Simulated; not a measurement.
## Single-point calculation of GaAs (part 2 of 2)

The same run, continued: GaAs (F-43m, 54 atoms in the cell); DFT LDA, scalar-relativistic, plane waves, PAW, no spin polarisation; cutoff 420 eV, 2×2×2 k-mesh, Gaussian smearing of 0.02 eV. The structure derives from a Materials Project entry. It belongs to a series of runs on one base structure; here: the perfect crystal in a cell of 54 atoms.

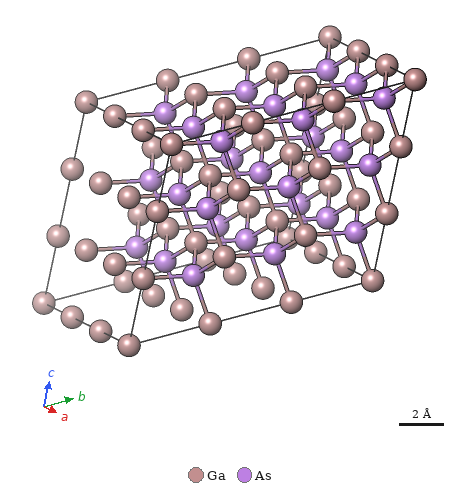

Figure 1. The structure (ball-and-stick view of the cell of the calculation, seen slightly off an axis).

Output, continued:
```
  k-point 1: bands = ["-27.0677", "-27.0677", "-27.0677", "-27.0677", "-27.0677", "-27.0677", "-27.0673", "-27.0673", "-27.0673", "-27.0673", ... 244 levels left out ..., "-6.6264", "-6.6264", "-6.6257", "-6.6257", "-6.6238", "-6.6238", "-6.6238", "-6.6238", "-6.6238", "-6.6238", "-6.6200", "-6.6200", "-6.6200", "-6.6200", "-6.6200", "-6.6200", "-4.3984", "-4.3984", "-3.5915", "-3.5915", "-3.5915", "-3.5915", "-3.5915", "-3.5915", "-2.9926", "-2.9926", "-2.9926", "-2.9926", "-2.9926",
      "-2.9926", "-2.8880", "-2.3870", "-2.3870", "-2.3870", "-2.3870", "-2.3870", "-2.3870", "-2.3148", "-2.3148", "-2.3148", "-2.3148", "-2.3148", "-2.3148", "1.4058", "1.5787", "1.5787", "1.5787", "1.5787", "1.5787", "1.5787", "1.6741", "1.6741", "1.6741", "1.6741", "1.6741", "1.6741", "2.1087", "2.1087", "2.1087", "2.1087", "2.1087", "2.1087", "3.3874", "3.3874", "3.3874", "3.3874", "3.3874", "3.3874", "4.4339",
      "4.4339", "4.4339", "4.4339", "4.4339", "4.4339", "4.8341", "4.8341", "4.8341", "4.8341", "4.8341", "4.8341", "5.2922", "5.2922", "5.2922", "5.2922", "5.2922", "5.2922", "5.4567", "5.4567", "5.6817", "5.6817", "5.6817", "5.6817", "5.6817", "5.6817", "5.7750", "5.7750", "5.7750", "5.7750", "5.7750", "5.7750", "6.3027", "6.3027", "6.3027", "6.3027", "6.3027", "6.3027", "6.6123", "6.6123", "6.6123",
      "6.6123", "6.6123", "6.6123", "6.9983", "6.9983", "6.9983", "6.9983", "6.9983", "6.9983", "7.0620", "7.0620", "7.8495", "7.8495", "7.8495", "7.8495", "9.1651", "9.8383", "9.8383", "9.9672", "9.9672", "9.9672", "9.9672", "9.9672", "9.9672", "10.6713", "10.6713", "10.6713", "10.6713", "10.6713", "10.6713", "10.6801", "10.6801", "10.6801", "10.6801", "10.6801", "10.6801", "11.5076", "11.5076", "11.5076", "11.5076",
      "11.5076", "11.5076", "11.8351", "11.8351", "11.8351", "11.8351", "11.8351", "11.8351", "11.9983", "11.9983", "11.9983", "11.9983", "11.9983", "11.9983", "12.5002", "12.5002", "12.5002", "12.5002", "12.5188", "12.5188", "12.5188", "12.5188", "12.5188", "12.5188", "12.8473", "12.8473", "12.9033", "12.9033", "12.9151", "12.9151", "12.9151", "12.9151", "12.9151", "12.9151", "13.5527", "13.5527", "13.5527", "13.5527", "13.5527", "13.5527",
      "13.8396", "13.8396", "13.8396", "13.8396", "13.8396", "13.8396", "14.3393", "14.3393", "14.3393", "14.3393", "14.3393"]
  k-point 2: bands = ["-27.0681", "-27.0674", "-27.0674", "-27.0674", "-27.0674", "-27.0674", "-27.0674", "-27.0672", "-27.0672", "-27.0672", ... 244 levels left out ..., "-6.6243", "-6.6243", "-6.6243", "-6.6236", "-6.6236", "-6.6236", "-6.6236", "-6.6236", "-6.6236", "-6.6236", "-6.6236", "-6.6227", "-6.6227", "-6.6227", "-6.6227", "-6.6165", "-4.2879", "-4.2879", "-3.8828", "-3.8828", "-3.8828", "-3.8828", "-2.8481", "-2.8481", "-2.8481", "-2.8481", "-2.8481", "-2.8481", "-2.8481",
      "-2.8481", "-2.7542", "-2.7542", "-2.7542", "-2.7542", "-2.7542", "-2.7542", "-2.7542", "-2.7542", "-2.1177", "-2.0699", "-2.0699", "-2.0699", "-2.0699", "1.2438", "1.3861", "1.3861", "1.3861", "1.3861", "1.6737", "1.6737", "1.6737", "1.6737", "1.6737", "1.6737", "1.6737", "1.6737", "2.3000", "2.3000", "2.3000", "2.3000", "2.3000", "2.3000", "2.3000", "2.3000", "4.0248", "4.0248", "4.0248", "4.0248", "4.7620",
      "4.7620", "4.7620", "4.7620", "4.8976", "4.8976", "4.8976", "4.8976", "4.8976", "4.8976", "4.8976", "4.8976", "4.9024", "4.9024", "4.9024", "4.9024", "5.4662", "5.4662", "5.4742", "5.4742", "5.5002", "5.5002", "5.5002", "5.5002", "5.5002", "5.5002", "5.5002", "5.5002", "6.0542", "6.0542", "6.0542", "6.0542", "6.1073", "6.1073", "6.1073", "6.1073", "6.1073", "6.1073", "6.1073", "6.1073", "6.5424",
      "6.5424", "6.5424", "6.5424", "6.5424", "6.5424", "6.5424", "6.5424", "7.1878", "7.1878", "7.1878", "7.1878", "7.6998", "7.6998", "7.6998", "7.6998", "9.5416", "9.7858", "10.5106", "10.5106", "10.5106", "10.5106", "10.5106", "10.5106", "10.5106", "10.5106", "10.7016", "10.7016", "10.8184", "10.8184", "10.8184", "10.8184", "11.3270", "11.3270", "11.4203", "11.4203", "11.4203", "11.4203", "11.6403", "11.6403", "11.6403",
      "11.6403", "11.6403", "11.6403", "11.6403", "11.6403", "11.6557", "11.6557", "11.6557", "11.6557", "12.0642", "12.0642", "12.0642", "12.0642", "12.0642", "12.0642", "12.0642", "12.0642", "12.6645", "12.6645", "12.6645", "12.6645", "12.6645", "12.6645", "12.6645", "12.6645", "12.6892", "12.6892", "12.6892", "12.6892", "12.8042", "12.8042", "12.8042", "12.8042", "13.2646", "13.2646", "13.2646", "13.2646", "13.2646", "13.2646", "13.2646",
      "13.2646", "13.5337", "13.5337", "13.5337", "13.5337", "13.8633", "13.8633", "13.8633", "13.8633", "14.0212", "14.0212"]
```

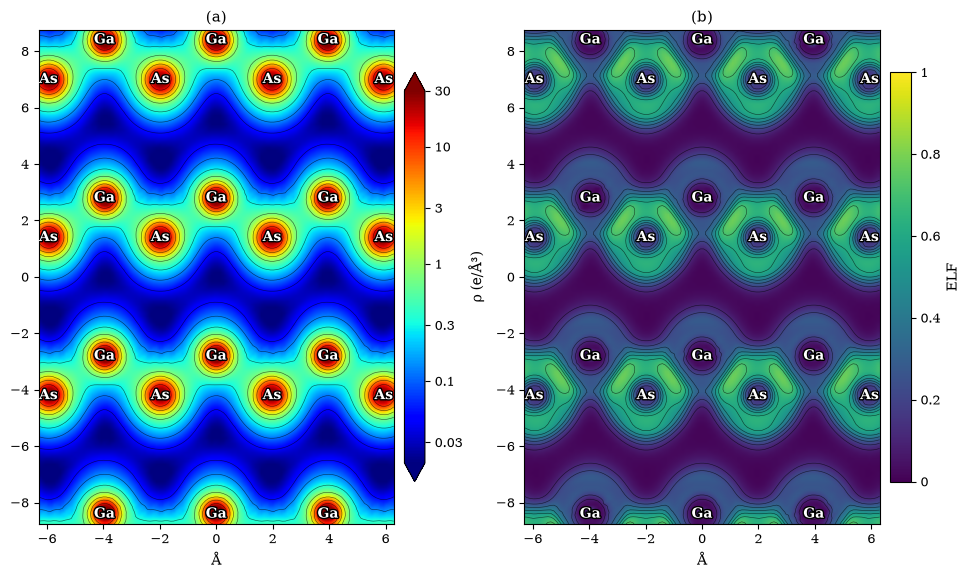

Figure 2. (a) valence pseudo-density; (b) ELF on the (101̄) plane of the calculation cell. Ga–As (2.43 Å): the density is about 0.51 e/Å³ at the midpoint; the ELF peaks at about 0.80 between the atoms, as expected for localised, shared-pair bonding. Away from the nuclei the density in this plane falls to 0.02 e/Å³ at its lowest. The strong features right at Ga lie inside the PAW spheres (semicore, d or f shells) and say nothing about bonding. In a PAW calculation such maps are meaningful between the atoms, not at the nuclei.

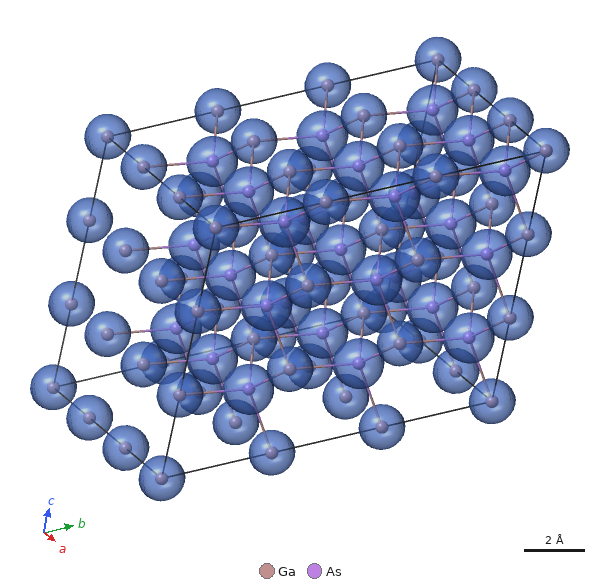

Figure 3. Isosurface of the valence pseudo-density at 0.8 e/Å³ (blue), seen slightly off an axis. Sticks mark near contacts. The outline is the calculation cell. At this value the density breaks into separate islands; it holds about 75 % of the electrons treated as valence (semicore included). It is pinched off along the Ga–As (2.43 Å) contacts. On the grid the lowest density along these lines, outside the cores, is 0.5 e/Å³ (Ga–As, 2.43 Å).

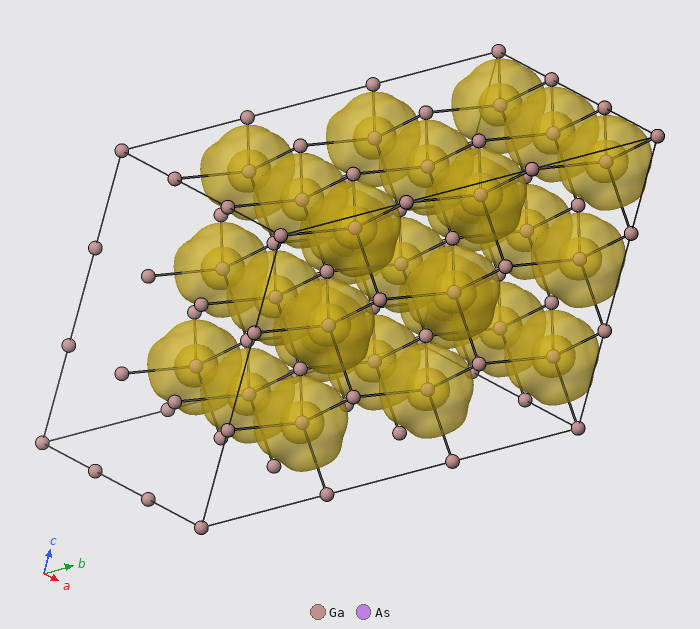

Figure 4. Isosurface of the electron localisation function at 0.55 (yellow), seen slightly off an axis. Only the valence region is drawn (cores and ρ < 0.01 e/Å³ removed). Sticks mark near contacts. The outline is the calculation cell.

This output came from the following input.

Input:
```yaml
crystal:
  lattice:
    - [8.4050723565, 0.0, 8.4050723565]
    - [8.4050723565, 8.4050723565, 0.0]
    - [0.0, 8.4050723565, 8.4050723565]
  atoms:
    - { symbol: Ga, position: [0.0, 0.0, 0.0] }
    - { symbol: Ga, position: [0.0, 0.3333333333, 0.0] }
    - { symbol: Ga, position: [0.0, 0.6666666667, 0.0] }
    - { symbol: Ga, position: [0.3333333333, 0.0, 0.0] }
    - { symbol: Ga, position: [0.3333333333, 0.3333333333, 0.0] }
    - { symbol: Ga, position: [0.3333333333, 0.6666666667, 0.0] }
    - { symbol: Ga, position: [0.6666666667, 0.0, 0.0] }
    - { symbol: Ga, position: [0.6666666667, 0.3333333333, 0.0] }
    - { symbol: Ga, position: [0.6666666667, 0.6666666667, 0.0] }
    - { symbol: Ga, position: [0.0, 0.0, 0.3333333333] }
    - { symbol: Ga, position: [0.0, 0.3333333333, 0.3333333333] }
    - { symbol: Ga, position: [0.0, 0.6666666667, 0.3333333333] }
    - { symbol: Ga, position: [0.3333333333, 0.0, 0.3333333333] }
    - { symbol: Ga, position: [0.3333333333, 0.3333333333, 0.3333333333] }
    - { symbol: Ga, position: [0.3333333333, 0.6666666667, 0.3333333333] }
    - { symbol: Ga, position: [0.6666666667, 0.0, 0.3333333333] }
    - { symbol: Ga, position: [0.6666666667, 0.3333333333, 0.3333333333] }
    - { symbol: Ga, position: [0.6666666667, 0.6666666667, 0.3333333333] }
    - { symbol: Ga, position: [0.0, 0.0, 0.6666666667] }
    - { symbol: Ga, position: [0.0, 0.3333333333, 0.6666666667] }
    - { symbol: Ga, position: [0.0, 0.6666666667, 0.6666666667] }
    - { symbol: Ga, position: [0.3333333333, 0.0, 0.6666666667] }
    - { symbol: Ga, position: [0.3333333333, 0.3333333333, 0.6666666667] }
    - { symbol: Ga, position: [0.3333333333, 0.6666666667, 0.6666666667] }
    - { symbol: Ga, position: [0.6666666667, 0.0, 0.6666666667] }
    - { symbol: Ga, position: [0.6666666667, 0.3333333333, 0.6666666667] }
    - { symbol: Ga, position: [0.6666666667, 0.6666666667, 0.6666666667] }
    - { symbol: As, position: [0.25, 0.25, 0.25] }
    - { symbol: As, position: [0.25, 0.5833333333, 0.25] }
    - { symbol: As, position: [0.25, 0.9166666667, 0.25] }
    - { symbol: As, position: [0.5833333333, 0.25, 0.25] }
    - { symbol: As, position: [0.5833333333, 0.5833333333, 0.25] }
    - { symbol: As, position: [0.5833333333, 0.9166666667, 0.25] }
    - { symbol: As, position: [0.9166666667, 0.25, 0.25] }
    - { symbol: As, position: [0.9166666667, 0.5833333333, 0.25] }
    - { symbol: As, position: [0.9166666667, 0.9166666667, 0.25] }
    - { symbol: As, position: [0.25, 0.25, 0.5833333333] }
    - { symbol: As, position: [0.25, 0.5833333333, 0.5833333333] }
    - { symbol: As, position: [0.25, 0.9166666667, 0.5833333333] }
    - { symbol: As, position: [0.5833333333, 0.25, 0.5833333333] }
    - { symbol: As, position: [0.5833333333, 0.5833333333, 0.5833333333] }
    - { symbol: As, position: [0.5833333333, 0.9166666667, 0.5833333333] }
    - { symbol: As, position: [0.9166666667, 0.25, 0.5833333333] }
    - { symbol: As, position: [0.9166666667, 0.5833333333, 0.5833333333] }
    - { symbol: As, position: [0.9166666667, 0.9166666667, 0.5833333333] }
    - { symbol: As, position: [0.25, 0.25, 0.9166666667] }
    - { symbol: As, position: [0.25, 0.5833333333, 0.9166666667] }
    - { symbol: As, position: [0.25, 0.9166666667, 0.9166666667] }
    - { symbol: As, position: [0.5833333333, 0.25, 0.9166666667] }
    - { symbol: As, position: [0.5833333333, 0.5833333333, 0.9166666667] }
    - { symbol: As, position: [0.5833333333, 0.9166666667, 0.9166666667] }
    - { symbol: As, position: [0.9166666667, 0.25, 0.9166666667] }
    - { symbol: As, position: [0.9166666667, 0.5833333333, 0.9166666667] }
    - { symbol: As, position: [0.9166666667, 0.9166666667, 0.9166666667] }
basis:
  ecutwfc: 420
  xc_grid: 2
kpoints:
  mp_grid: { grid: [2, 2, 2], shift: [0.0, 0.0, 0.0] }
hamiltonian:
  xc: lda
scf:
  occupations: { method: gaussian, width: 0.02 }
output:
  forces: true
  stress: true
  eigenvalues: true
  write_density: true
  write_potential: true
  elf: true
  volumetric_format: npy
```

Launched with:
```bash
dft run input.yaml --threads 8 --pin off --max-ram 20480MiB --backend cpu --events-out ev --progress --plain --runs-dir out
```

Summary:

```tsv
quantity	value
outcome	converged
space group (tolerance 0.01 Å)	F-43m (216)
electrons treated	756
free energy	−228994.2940 eV
Fermi energy	8.490 eV
gap on the k-point mesh	0.48 eV
pressure	−0.05 GPa
largest force (length of the vector)	under 0.001 eV/Å
hardware	8 threads of Intel Xeon (Granite Rapids), 64 GiB of memory available, shared host
wall time	13 s (CPU time 92 s)
peak memory	6.7 GiB
```
